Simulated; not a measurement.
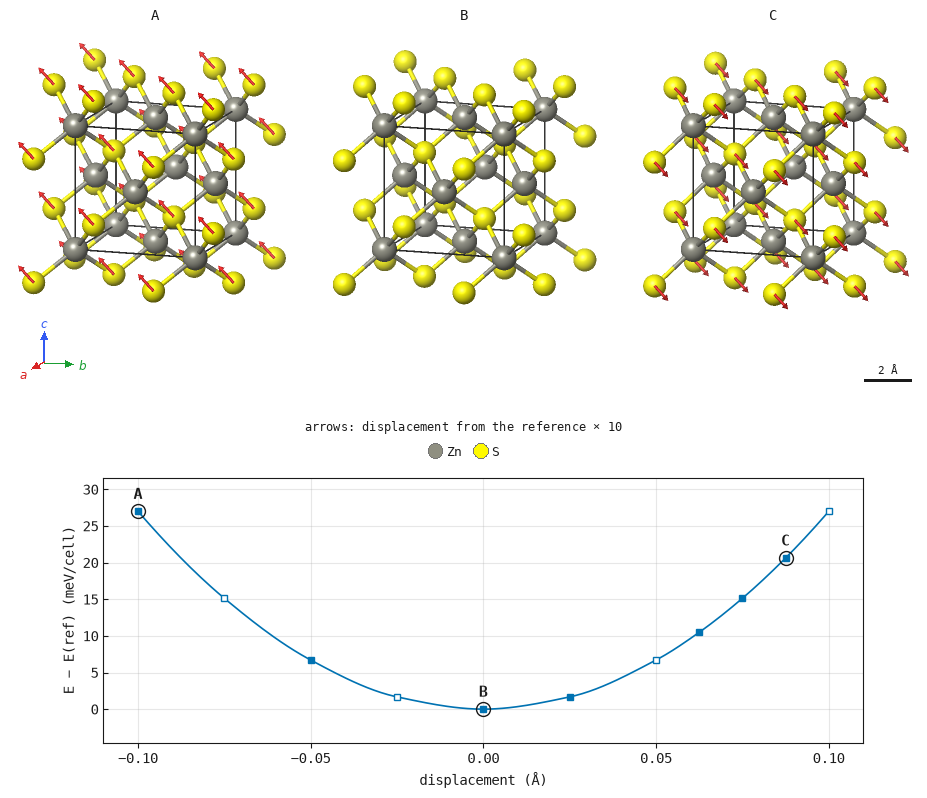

A scan of solid ZnS (F-43m): the whole S sublattice is shifted rigidly, towards the nearest copy of atom 2 (S) at 3.825 Å, all else fixed. The lettered frames are marked on the plot. Hollow markers are points alike by symmetry, not computed again. The picture is a ball-and-stick view of the conventional cell (4 times the calculation's cell), seen slightly off an axis. Red arrows: displacements from the reference. Lengths and directions refer to the drawn axes.

Method: DFT LDA, scalar-relativistic, plane waves, PAW. Settings: plane-wave cutoff 420 eV; k-point mesh 10 × 10 × 10; occupations gaussian; smearing width 0.05 eV; no spin polarisation. Energies (free energies at the smearing named) are counted from the cell as listed in its source, which wasn't relaxed.

### Describe the profile.

Of the computed points the lowest is at the displacement 0.00 Å, 0.0 meV/cell. The end points stand at 27.0 meV/cell (−0.10 Å) and 27.0 meV/cell (0.10 Å). A fit over the points gives a curvature at zero of about 5.4 eV/Å² per cell. The well is symmetric. At the highest point the shortest interatomic distance is 2.26 Å, against 2.34 Å in the reference. The distortion takes the space group from F-43m to Cm.

Cost: 6 of the runs behind this (LDA single point; inputs of 2 atoms) took 1.9 to 10 s of wall time each (median 10 s), on one thread (processor not recorded). The program was a development build.
